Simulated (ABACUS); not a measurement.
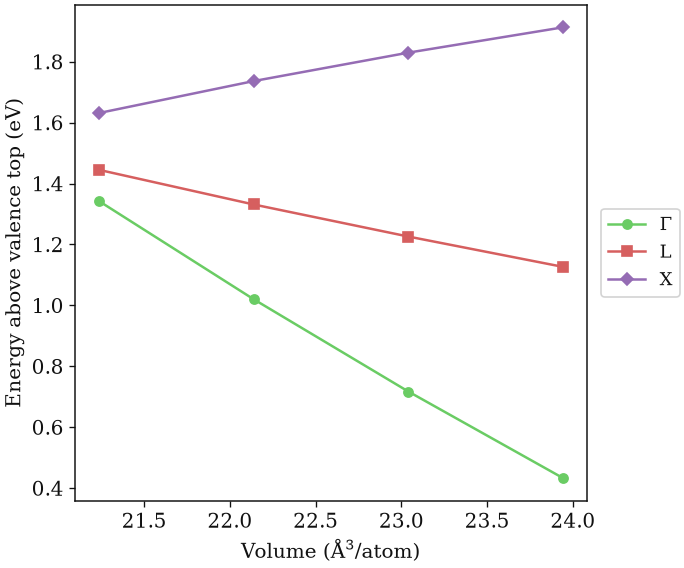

Lowest conduction level at each named k point, counted from the valence-band top at Γ.

System: zincblende GaAs, space group F-43m, 2 atoms in the primitive cell. The cell is scaled uniformly. Level of theory: OLYP, PseudoDojo NC SR 0.4.1 PBE standard, no spin polarisation, no spin-orbit coupling, 6×6×6 k mesh, 1143 eV cutoff, Fermi-Dirac smearing of 0.05 eV; code ABACUS 3.10.1.

How does each level move from 21.23 Å³/atom to 23.94 Å³/atom?

Γ falls by 0.91 eV, L falls by 0.32 eV and X rises by 0.28 eV.

What are the deformation potentials dE/d ln V?

Straight lines against ln V have slopes of −7.6 eV at Γ, −2.7 eV at L and +2.3 eV at X.

The values:
```
       volume  Γ (eV)  L (eV)  X (eV)
21.23 Å³/atom    1.34    1.45    1.63
22.14 Å³/atom    1.02    1.33    1.74
23.04 Å³/atom    0.72    1.23    1.83
23.94 Å³/atom    0.43    1.13    1.91
```

The potentials were made for another functional. Spin-orbit coupling is left out, which matters for As. LDA, GGA and most meta-GGA functionals understate gaps.

Run times: 4 timed runs behind this (OLYP equation of state; inputs of 2 atoms) took 5.3 to 5.5 s of wall time each, on 4 MPI ranks of Intel Xeon Platinum 8488C (Sapphire Rapids). The hosts were shared with other jobs.
